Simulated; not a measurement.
## Run report: Ba3Ti3HO9, geometry relaxation (part 1 of 4)

The run: geometry relaxation of Ba3Ti3HO9 (slab, 16 atoms in the cell). Method and program: DFT PBE, scalar-relativistic, plane waves, PAW, PAW set soft_1, spin-polarised.

The structure derives from an entry of the Crystallography Open Database. The input holds or restrains some coordinates. It belongs to a series of runs on one base structure; here: start relaxed. Figures and captions count atoms from 1; the log counts them from 0 in places.

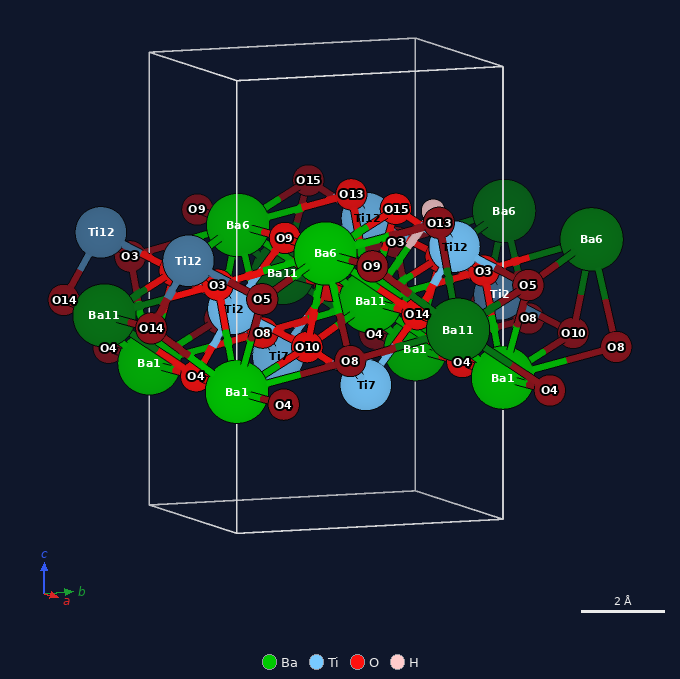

*The input geometry (ball-and-stick view of the cell of the calculation, with the vacuum cut short, seen slightly off an axis; neighbours outside the cell are drawn fainter; atoms are numbered from 1 in the order of the input). An atom can appear more than once, as a periodic image.*

**Summary**

| quantity | value |
| --- | --- |
| outcome | converged under the restraints of the input |
| electrons treated | 121 |
| free energy | −30489.0168 eV |
| Fermi energy | 1.713 eV |
| net moment of the cell | −1.00 μB |
| integrated absolute moment | 1.09 μB |
| final volume | 671.22 Å³ |
| largest force (length of the vector) at the end, held atoms and coordinates included | 1.196 eV/Å |
| hardware | 2 threads of Arm Neoverse V2, 24 GiB of memory available, shared host |
| wall time | 9.5 min (CPU time 19 min) |
| peak memory | 1.2 GiB |

**Remarks**

The electronic state found may not be the lowest one. Notes on the run: the magnetisation did not meet its threshold; the exchange-correlation potential is rough where the density is thin. The k-point mesh may be coarse for a cell of this size, so the results may not be converged.

**Input file**
```yaml
crystal:
  lattice:
    - [5.654733, 0.0, 0.0]
    - [0.0, 6.95518, 0.0]
    - [0.0, 0.0, 17.066424]
  atoms:
    - { symbol: Ba, position: [0.0, 0.0, 0.0585946] }
    - { symbol: Ti, position: [0.5, 0.1511667, 0.1542433] }
    - { symbol: O, position: [0.74555, 0.0115667, 0.2012163] }
    - { symbol: O, position: [0.5, 0.0115667, 0.0602971] }
    - { symbol: O, position: [0.25445, 0.0115667, 0.2012163] }
    - { symbol: Ba, position: [0.0, 0.3333333, 0.2498919] }
    - { symbol: Ti, position: [0.0, 0.4845, 0.0585946] }
    - { symbol: O, position: [0.24555, 0.3449, 0.1055676] }
    - { symbol: O, position: [0.5, 0.3449, 0.2515945] }
    - { symbol: O, position: [0.75445, 0.3449, 0.1055676] }
    - { symbol: Ba, position: [0.5, 0.6666667, 0.1542433] }
    - { symbol: Ti, position: [1.0, 0.8178333, 0.2498919] }
    - { symbol: O, position: [0.24555, 0.6782333, 0.296865] }
    - { symbol: O, position: [0.0, 0.6782333, 0.1559458] }
    - { symbol: O, position: [0.75445, 0.6782333, 0.296865] }
    - { symbol: H, position: [0.494113, 0.9041835, 0.2787007], spin: 1.0 }
magnetization:
  spin_polarized: true
basis:
  ecutwfc: 420.0
kpoints:
  mp_grid: { grid: [2, 2, 1] }
hamiltonian:
  xc: pbe
  pseudopotentials: { kind: paw, paw: { folder: soft_1 } }
scf:
  occupations: { method: fermi_dirac, width: 0.05 }
  lower_state_search: "off"
relax:
  f_tol: 0.08
  max_steps: 25
  adjacent_minimum: "off"
  constraints: [{ sites: [0, 3, 6] }]
output:
  write_density: true
  write_potential: true
  elf: true
  volumetric_format: npy
```

Launched with:
```bash
dft run input.yaml --threads 2 --pin off --max-ram 5120MiB --backend cpu --events-out ev --progress --plain --runs-dir out
```

**Output**
```
Engine: dft, aarch64-unknown-linux-gnu
Pseudopotentials: kind: paw
Pseudopotential: Ba, paw, valence charge 10, recommended cutoff 420 eV (normal), [file]
Pseudopotential: Ti, paw, valence charge 12, recommended cutoff 420 eV (normal), [file]
Pseudopotential: O, paw, valence charge 6, recommended cutoff 420 eV (normal), [file]
Pseudopotential: H, paw, valence charge 1, recommended cutoff 420 eV (normal), [file]
Functional definition: PBE
  parameter kappa = 0.804
  parameter beta = 0.06672455060314922
  exchange = pbe_x(kappa = kappa, mu = beta*pi^2/3)
  correlation = pbe_c(beta = beta)
Crystal: 16 atoms, lattice volume = 671.217 Å³
Basis set: ecut = 420 eV, 13121 PW (Γ), exchange–correlation on 80×96×240 points (8 copies of the dense FFT grid, shifted against one another)
Bands: 77, of which v1, the nominal top of the filled ones, is band 61 counted from 1 (60 counted from 0)
Symmetry: 1 space group operations
Space group: P1 (ITA 1), of the structure as read, at distance tolerance 8.8e-5 Å
Magnetic group: BNS 1.1 (UNI 1), of the structure as read, at distance tolerance 8.8e-5 Å
k-points: 4
Non-local potential: Ba, projectors of the file, l = 0: 3, l = 1: 2, l = 2: 2, l = 3: 2
Non-local potential: Ti, projectors of the file, l = 0: 3, l = 1: 2, l = 2: 3, l = 3: 1
Non-local potential: O, projectors of the file, l = 0: 2, l = 1: 2, l = 2: 1
Non-local potential: H, projectors of the file, l = 0: 2, l = 1: 1
PAW form: soft (Blöchl's): semilocal exchange-correlation on the pseudo side does not see the compensation charge
PAW one-centre angular grid: Ba, 194 points (default); XC on 64 Gauss nodes
PAW one-centre angular grid: Ti, 590 points (default); XC on 64 Gauss nodes
PAW one-centre angular grid: O, 110 points (default); XC on 64 Gauss nodes
PAW one-centre angular grid: H, 110 points (default); XC on 64 Gauss nodes
Initial density: superposition of atomic densities (neutral atoms: chi_scale 0, normalization atom)
Starting moments: Σ|m| = 1 μB on 1 of 16 sites
Initial wavefunctions: pseudopotential atomic-orbital guess
Functional: x = pbe(κ = 0.804, μ = 0.2195149727645171), c = pbe(β = 0.06672455060314922)
SCF iter   1: F=—  HF=-30509.565756 eV  |F-HF|=—  |Δ(HF+E_count)|=         —  Δρ=5.58e-2 (↑5.58e-2 ↓5.49e-2)  dr2=1.30e2  dr2_m=1.65e-2  M=1.000 μB ∫|m|=1.009 μB  β_m=1.00  ethr=3.10e-3  ⟨swp⟩=11.8  Hψ=3331  notcnv=0
preconditioner: auto → Resta (q_TF=auto, 2.051 Å⁻¹)  ε∞=2.4  [insulator: Δε(μ)=1.744 eV  Ē_g=10.210 eV  σ=0.050 eV  W_gap=1.00  n_scr=88 (ndim 8)  ℏωp=12.2 eV  f_vac=0.551  D(μ)=0.00/eV (n_scr^D=0)  ε∞_Penn≈2.4  vacuum switching on, ρ_ref=7.6e-3 e/Å³]
spin=Collinear: Resta preconditioning applied to the charge; magnetization (m = ρ↑ − ρ↓) channel mixes plain (no charge-response kernel on spin).
SCF iter   2: F=—  HF=-30491.842226 eV  |F-HF|=—  |Δ(HF+E_count)|=    1.77e1  Δρ=8.28e-2 (↑8.28e-2 ↓8.25e-2)  dr2=4.78e2  dr2_m=2.85e-1  M=0.408 μB ∫|m|=0.577 μB  β_m=0.30  ethr=3.10e-3  ⟨swp⟩=4.0  Hψ=1653  notcnv=0  defer=53
preconditioner: auto → LDOS  [metal: Δε(μ)=0.057 eV  Ē_g=9.798 eV  σ=0.050 eV  W_gap=0.28  n_scr=88 (ndim 8)  ℏωp=13.7 eV  f_vac=0.564  D(μ)=14.25/eV (n_scr^D=84)]
spin=Collinear: LDOS preconditioning applied to the charge; magnetization (m = ρ↑ − ρ↓) channel mixes plain (no charge-response kernel on spin).
SCF iter   3: F=—  HF=-30487.954984 eV  |F-HF|=—  |Δ(HF+E_count)|=    3.89e0  Δρ=2.63e-2 (↑2.61e-2 ↓2.63e-2)  dr2=4.28e1  dr2_m=1.00e-2  M=0.905 μB ∫|m|=0.929 μB  β_m=1.00  ethr=3.10e-3  ⟨swp⟩=4.0  Hψ=1431  notcnv=0  defer=28
SCF iter   4: F=—  HF=-30482.053500 eV  |F-HF|=—  |Δ(HF+E_count)|=    5.90e0  Δρ=1.60e-2 (↑1.60e-2 ↓1.11e-2)  dr2=4.65e0  dr2_m=2.08e-1  M=0.046 μB ∫|m|=0.410 μB  β_m=0.30  ethr=3.10e-3  ⟨swp⟩=6.2  Hψ=1512  notcnv=0  defer=23
SCF iter   5: F=—  HF=-30481.556089 eV  |F-HF|=—  |Δ(HF+E_count)|=   4.97e-1  Δρ=7.64e-3 (↑7.64e-3 ↓7.00e-3)  dr2=2.58e0  dr2_m=4.72e-2  M=0.194 μB ∫|m|=0.549 μB  β_m=0.30  ethr=3.10e-3  ⟨swp⟩=3.8  Hψ=1084  notcnv=0  defer=28
SCF iter   6: F=—  HF=-30481.671492 eV  |F-HF|=—  |Δ(HF+E_count)|=   1.15e-1  Δρ=1.95e-2 (↑1.95e-2 ↓1.88e-2)  dr2=2.76e1  dr2_m=2.28e-2  M=0.192 μB ∫|m|=0.614 μB  β_m=0.30  ethr=2.13e-3  ⟨swp⟩=4.9  Hψ=1043  notcnv=0  defer=27
SCF iter   7: F=—  HF=-30481.368165 eV  |F-HF|=—  |Δ(HF+E_count)|=   3.03e-1  Δρ=4.51e-3 (↑4.51e-3 ↓3.47e-3)  dr2=3.61e-1  dr2_m=2.79e-2  M=0.058 μB ∫|m|=0.510 μB  β_m=0.30  ethr=2.13e-3  ⟨swp⟩=2.0  Hψ=703  notcnv=0  defer=27
SCF iter   8: F=—  HF=-30481.427429 eV  |F-HF|=—  |Δ(HF+E_count)|=   5.93e-2  Δρ=3.71e-3 (↑3.46e-3 ↓3.71e-3)  dr2=1.00e0  dr2_m=3.42e-3  M=0.190 μB ∫|m|=0.558 μB  β_m=1.00  ethr=2.99e-4  ⟨swp⟩=5.5  Hψ=974  notcnv=0  defer=27
SCF iter   9: F=—  HF=-30481.419018 eV  |F-HF|=—  |Δ(HF+E_count)|=   8.41e-3  Δρ=2.73e-3 (↑2.73e-3 ↓2.21e-3)  dr2=2.13e-1  dr2_m=1.06e-2  M=-0.035 μB ∫|m|=0.480 μB  β_m=0.30  ethr=2.99e-4  ⟨swp⟩=4.1  Hψ=809  notcnv=0  defer=27
SCF iter  10: F=—  HF=-30481.423574 eV  |F-HF|=—  |Δ(HF+E_count)|=   4.56e-3  Δρ=1.98e-3 (↑1.98e-3 ↓1.53e-3)  dr2=6.94e-2  dr2_m=9.43e-3  M=-0.094 μB ∫|m|=0.499 μB  β_m=0.30  ethr=1.76e-4  ⟨swp⟩=2.2  Hψ=676  notcnv=0  defer=27
Mixer restart at iter 10: flushing history
spin-set hold released at iteration 10 (site moments contracting): the magnetisation degrees of freedom join the quasi-Newton model from the next iteration; the mixer history was flushed
SCF iter  11: F=—  HF=-30481.431667 eV  |F-HF|=—  |Δ(HF+E_count)|=   8.09e-3  Δρ=1.71e-3 (↑1.71e-3 ↓1.50e-3)  dr2=4.40e-2  dr2_m=9.80e-3  M=-0.168 μB ∫|m|=0.542 μB  β_m=0.50  ethr=5.74e-5  ⟨swp⟩=1.6  Hψ=625  notcnv=0  defer=27
SCF iter  12: F=—  HF=-30481.476435 eV  |F-HF|=—  |Δ(HF+E_count)|=   4.48e-2  Δρ=3.01e-3 (↑1.94e-3 ↓3.01e-3)  dr2=4.17e-2  dr2_m=3.50e-2  M=-0.615 μB ∫|m|=0.887 μB  β_m=0.82  ethr=3.63e-5  ⟨swp⟩=3.2  Hψ=1149  notcnv=0  defer=27
SCF iter  13: F=—  HF=-30481.532531 eV  |F-HF|=—  |Δ(HF+E_count)|=   5.61e-2  Δρ=3.71e-3 (↑2.37e-3 ↓3.71e-3)  dr2=6.83e-2  dr2_m=5.17e-2  M=-0.904 μB ∫|m|=1.112 μB  β_m=0.23  ethr=3.44e-5  ⟨swp⟩=2.5  Hψ=1060  notcnv=0  defer=30
SCF iter  14: F=—  HF=-30481.555638 eV  |F-HF|=—  |Δ(HF+E_count)|=   2.31e-2  Δρ=3.64e-3 (↑2.42e-3 ↓3.64e-3)  dr2=5.25e-2  dr2_m=5.38e-2  M=-1.015 μB ∫|m|=1.201 μB  β_m=0.20  ethr=3.44e-5  ⟨swp⟩=2.6  Hψ=749  notcnv=0  defer=30
SCF iter  15: F=—  HF=-30481.611598 eV  |F-HF|=—  |Δ(HF+E_count)|=   5.60e-2  Δρ=3.50e-3 (↑2.12e-3 ↓3.50e-3)  dr2=9.26e-2  dr2_m=4.46e-2  M=-1.159 μB ∫|m|=1.337 μB  β_m=0.67  ethr=3.44e-5  ⟨swp⟩=2.6  Hψ=934  notcnv=0  defer=31
SCF iter  16: F=—  HF=-30481.644020 eV  |F-HF|=—  |Δ(HF+E_count)|=   3.24e-2  Δρ=3.70e-3 (↑2.98e-3 ↓3.70e-3)  dr2=5.93e-1  dr2_m=1.01e-2  M=-1.387 μB ∫|m|=1.589 μB  β_m=0.97  ethr=3.44e-5  ⟨swp⟩=5.2  Hψ=1399  notcnv=0  defer=31  recentre
SCF iter  17: F=—  HF=-30481.622767 eV  |F-HF|=—  |Δ(HF+E_count)|=   2.13e-2  Δρ=2.46e-3 (↑1.97e-3 ↓2.46e-3)  dr2=4.16e-2  dr2_m=2.66e-2  M=-1.162 μB ∫|m|=1.328 μB  β_m=0.91  ethr=3.44e-5  ⟨swp⟩=4.6  Hψ=1519  notcnv=0  defer=45
SCF iter  18: F=—  HF=-30481.654338 eV  |F-HF|=—  |Δ(HF+E_count)|=   3.16e-2  Δρ=1.59e-3 (↑1.25e-3 ↓1.59e-3)  dr2=2.26e-2  dr2_m=1.07e-2  M=-1.189 μB ∫|m|=1.342 μB  β_m=0.90  ethr=3.44e-5  ⟨swp⟩=3.6  Hψ=954  notcnv=0  defer=41
SCF iter  19: F=—  HF=-30481.667759 eV  |F-HF|=—  |Δ(HF+E_count)|=   1.34e-2  Δρ=7.05e-4 (↑6.48e-4 ↓7.05e-4)  dr2=1.29e-2  dr2_m=1.17e-3  M=-1.215 μB ∫|m|=1.395 μB  β_m=0.95  ethr=1.87e-5  ⟨swp⟩=3.5  Hψ=1188  notcnv=0  defer=41
SCF iter  20: F=—  HF=-30481.651891 eV  |F-HF|=—  |Δ(HF+E_count)|=   1.59e-2  Δρ=8.20e-4 (↑5.73e-4 ↓8.20e-4)  dr2=6.06e-3  dr2_m=2.09e-3  M=-1.195 μB ∫|m|=1.412 μB  β_m=0.85  ethr=1.07e-5  ⟨swp⟩=3.8  Hψ=1296  notcnv=0  defer=41
SCF iter  21: F=—  HF=-30481.673087 eV  |F-HF|=—  |Δ(HF+E_count)|=   2.12e-2  Δρ=2.76e-4 (↑2.65e-4 ↓2.76e-4)  dr2=1.43e-3  dr2_m=1.47e-4  M=-1.170 μB ∫|m|=1.360 μB  β_m=0.78  ethr=5.01e-6  ⟨swp⟩=3.1  Hψ=1278  notcnv=0  defer=41
SCF iter  22: F=—  HF=-30481.675231 eV  |F-HF|=—  |Δ(HF+E_count)|=   2.14e-3  Δρ=2.00e-4 (↑2.00e-4 ↓1.39e-4)  dr2=3.74e-4  dr2_m=1.15e-4  M=-1.162 μB ∫|m|=1.352 μB  β_m=0.84  ethr=1.18e-6  ⟨swp⟩=2.8  Hψ=1158  notcnv=0  defer=34
[...]
Mixer restart at iter 90: flushing history
  greatest PAW one-centre occupation: 0.999 electrons in one spin orbital (limit 2), on the Ti atom at site 1 (counted from 0), in its partial waves of l = 0
relax step   1: F+E_penalty+E_count = -30481.67544969 eV  Δ(F+E_penalty+E_count) = +0.000e0 eV  max|allowed force component| = 3.675e0 eV/Å  Δτ_max = 0.0000 Å  (91 SCF iters, dr2 threshold 1.00e-4 eV, accepted)
Initial density: handed on by an earlier stage of this run
Starting moments: Σ|m| = 1 μB on 1 of 16 sites; this step starts from the density that it was given
Initial wavefunctions: those handed on with the density
preconditioner: auto → Resta (q_TF=auto, 2.051 Å⁻¹)  ε∞=2.8  [insulator: Δε(μ)=0.377 eV  Ē_g=10.062 eV  σ=0.050 eV  W_gap=0.95  n_scr=88 (ndim 8)  ℏωp=13.7 eV  f_vac=0.608  D(μ)=0.35/eV (n_scr^D=0)  ε∞_Penn≈2.8  vacuum switching on, ρ_ref=7.3e-3 e/Å³]
spin=Collinear: Resta preconditioning applied to the charge; magnetization (m = ρ↑ − ρ↓) channel mixes plain (no charge-response kernel on spin).
relax step   2: F+E_penalty+E_count = -30484.07557883 eV  Δ(F+E_penalty+E_count) = -2.400e0 eV  max|allowed force component| = 2.110e0 eV/Å  Δτ_max = 0.1986 Å  (21 SCF iters, accepted)
preconditioner: auto → Resta (q_TF=auto, 2.051 Å⁻¹)  ε∞=2.7  [insulator: Δε(μ)=0.637 eV  Ē_g=10.336 eV  σ=0.050 eV  W_gap=1.00  n_scr=88 (ndim 8)  ℏωp=13.7 eV  f_vac=0.609  D(μ)=0.03/eV (n_scr^D=0)  ε∞_Penn≈2.7  vacuum switching on, ρ_ref=7.7e-3 e/Å³]
spin=Collinear: Resta preconditioning applied to the charge; magnetization (m = ρ↑ − ρ↓) channel mixes plain (no charge-response kernel on spin).
  greatest PAW one-centre occupation: 0.999 electrons in one spin orbital (limit 2), on the Ti atom at site 6 (counted from 0), in its partial waves of l = 0
relax step   3: F+E_penalty+E_count = -30485.44876813 eV  Δ(F+E_penalty+E_count) = -1.373e0 eV  max|allowed force component| = 2.062e0 eV/Å  Δτ_max = 0.1930 Å  (20 SCF iters, accepted)
preconditioner: auto → Resta (q_TF=auto, 2.051 Å⁻¹)  ε∞=2.7  [insulator: Δε(μ)=0.692 eV  Ē_g=10.574 eV  σ=0.050 eV  W_gap=1.00  n_scr=88 (ndim 8)  ℏωp=13.7 eV  f_vac=0.609  D(μ)=0.02/eV (n_scr^D=0)  ε∞_Penn≈2.7  vacuum switching on, ρ_ref=8.1e-3 e/Å³]
spin=Collinear: Resta preconditioning applied to the charge; magnetization (m = ρ↑ − ρ↓) channel mixes plain (no charge-response kernel on spin).
relax step   4: F+E_penalty+E_count = -30486.56993346 eV  Δ(F+E_penalty+E_count) = -1.121e0 eV  max|allowed force component| = 3.283e0 eV/Å  Δτ_max = 0.1972 Å  (16 SCF iters, accepted)
preconditioner: auto → Resta (q_TF=auto, 2.051 Å⁻¹)  ε∞=2.6  [insulator: Δε(μ)=0.542 eV  Ē_g=10.768 eV  σ=0.050 eV  W_gap=0.99  n_scr=88 (ndim 8)  ℏωp=13.7 eV  f_vac=0.609  D(μ)=0.08/eV (n_scr^D=0)  ε∞_Penn≈2.6  vacuum switching on, ρ_ref=8.4e-3 e/Å³]
spin=Collinear: Resta preconditioning applied to the charge; magnetization (m = ρ↑ − ρ↓) channel mixes plain (no charge-response kernel on spin).
relax step   5: F+E_penalty+E_count = -30487.93388954 eV  Δ(F+E_penalty+E_count) = -1.364e0 eV  max|allowed force component| = 2.572e0 eV/Å  Δτ_max = 0.1952 Å  (15 SCF iters, accepted)
preconditioner: auto → Resta (q_TF=auto, 2.051 Å⁻¹)  ε∞=2.6  [insulator: Δε(μ)=0.530 eV  Ē_g=10.577 eV  σ=0.050 eV  W_gap=0.99  n_scr=88 (ndim 8)  ℏωp=13.5 eV  f_vac=0.610  D(μ)=0.09/eV (n_scr^D=0)  ε∞_Penn≈2.6  vacuum switching on, ρ_ref=8.1e-3 e/Å³]
spin=Collinear: Resta preconditioning applied to the charge; magnetization (m = ρ↑ − ρ↓) channel mixes plain (no charge-response kernel on spin).
relax step   6: F+E_penalty+E_count = -30487.55264316 eV  Δ(F+E_penalty+E_count) = +3.812e-1 eV  max|allowed force component| = 1.176e1 eV/Å  Δτ_max = 0.1949 Å  (14 SCF iters, rejected (line search))
preconditioner: auto → Resta (q_TF=auto, 2.051 Å⁻¹)  ε∞=2.6  [insulator: Δε(μ)=0.619 eV  Ē_g=10.711 eV  σ=0.050 eV  W_gap=1.00  n_scr=88 (ndim 8)  ℏωp=13.7 eV  f_vac=0.610  D(μ)=0.04/eV (n_scr^D=0)  ε∞_Penn≈2.6  vacuum switching on, ρ_ref=8.3e-3 e/Å³]
spin=Collinear: Resta preconditioning applied to the charge; magnetization (m = ρ↑ − ρ↓) channel mixes plain (no charge-response kernel on spin).
relax step   7: F+E_penalty+E_count = -30488.34480485 eV  Δ(F+E_penalty+E_count) = -4.109e-1 eV  max|allowed force component| = 1.700e0 eV/Å  Δτ_max = 0.0947 Å  (14 SCF iters, accepted)
preconditioner: auto → Resta (q_TF=auto, 2.051 Å⁻¹)  ε∞=2.6  [insulator: Δε(μ)=0.654 eV  Ē_g=10.810 eV  σ=0.050 eV  W_gap=1.00  n_scr=88 (ndim 8)  ℏωp=13.7 eV  f_vac=0.610  D(μ)=0.02/eV (n_scr^D=0)  ε∞_Penn≈2.6  vacuum switching on, ρ_ref=8.5e-3 e/Å³]
spin=Collinear: Resta preconditioning applied to the charge; magnetization (m = ρ↑ − ρ↓) channel mixes plain (no charge-response kernel on spin).
relax step   8: F+E_penalty+E_count = -30488.56306255 eV  Δ(F+E_penalty+E_count) = -2.183e-1 eV  max|allowed force component| = 6.796e-1 eV/Å  Δτ_max = 0.0972 Å  (13 SCF iters, accepted)
preconditioner: auto → Resta (q_TF=auto, 2.051 Å⁻¹)  ε∞=2.6  [insulator: Δε(μ)=0.721 eV  Ē_g=10.812 eV  σ=0.050 eV  W_gap=1.00  n_scr=88 (ndim 8)  ℏωp=13.7 eV  f_vac=0.609  D(μ)=0.01/eV (n_scr^D=0)  ε∞_Penn≈2.6  vacuum switching on, ρ_ref=8.5e-3 e/Å³]
spin=Collinear: Resta preconditioning applied to the charge; magnetization (m = ρ↑ − ρ↓) channel mixes plain (no charge-response kernel on spin).
relax step   9: F+E_penalty+E_count = -30488.70168751 eV  Δ(F+E_penalty+E_count) = -1.386e-1 eV  max|allowed force component| = 2.606e-1 eV/Å  Δτ_max = 0.1462 Å  (13 SCF iters, accepted)
preconditioner: auto → Resta (q_TF=auto, 2.051 Å⁻¹)  ε∞=2.6  [insulator: Δε(μ)=0.742 eV  Ē_g=10.832 eV  σ=0.050 eV  W_gap=1.00  n_scr=88 (ndim 8)  ℏωp=13.7 eV  f_vac=0.611  D(μ)=0.01/eV (n_scr^D=0)  ε∞_Penn≈2.6  vacuum switching on, ρ_ref=8.5e-3 e/Å³]
spin=Collinear: Resta preconditioning applied to the charge; magnetization (m = ρ↑ − ρ↓) channel mixes plain (no charge-response kernel on spin).
relax step  10: F+E_penalty+E_count = -30488.78157578 eV  Δ(F+E_penalty+E_count) = -7.989e-2 eV  max|allowed force component| = 2.600e-1 eV/Å  Δτ_max = 0.1972 Å  (14 SCF iters, accepted)
preconditioner: auto → Resta (q_TF=auto, 2.051 Å⁻¹)  ε∞=2.6  [insulator: Δε(μ)=0.742 eV  Ē_g=10.807 eV  σ=0.050 eV  W_gap=1.00  n_scr=88 (ndim 8)  ℏωp=13.7 eV  f_vac=0.610  D(μ)=0.01/eV (n_scr^D=0)  ε∞_Penn≈2.6  vacuum switching on, ρ_ref=8.5e-3 e/Å³]
spin=Collinear: Resta preconditioning applied to the charge; magnetization (m = ρ↑ − ρ↓) channel mixes plain (no charge-response kernel on spin).
relax step  11: F+E_penalty+E_count = -30488.82064507 eV  Δ(F+E_penalty+E_count) = -3.907e-2 eV  max|allowed force component| = 1.771e-1 eV/Å  Δτ_max = 0.2000 Å  (13 SCF iters, accepted)
preconditioner: auto → Resta (q_TF=auto, 2.051 Å⁻¹)  ε∞=2.6  [insulator: Δε(μ)=0.729 eV  Ē_g=10.799 eV  σ=0.050 eV  W_gap=1.00  n_scr=88 (ndim 8)  ℏωp=13.7 eV  f_vac=0.611  D(μ)=0.01/eV (n_scr^D=0)  ε∞_Penn≈2.6  vacuum switching on, ρ_ref=8.5e-3 e/Å³]
spin=Collinear: Resta preconditioning applied to the charge; magnetization (m = ρ↑ − ρ↓) channel mixes plain (no charge-response kernel on spin).
```
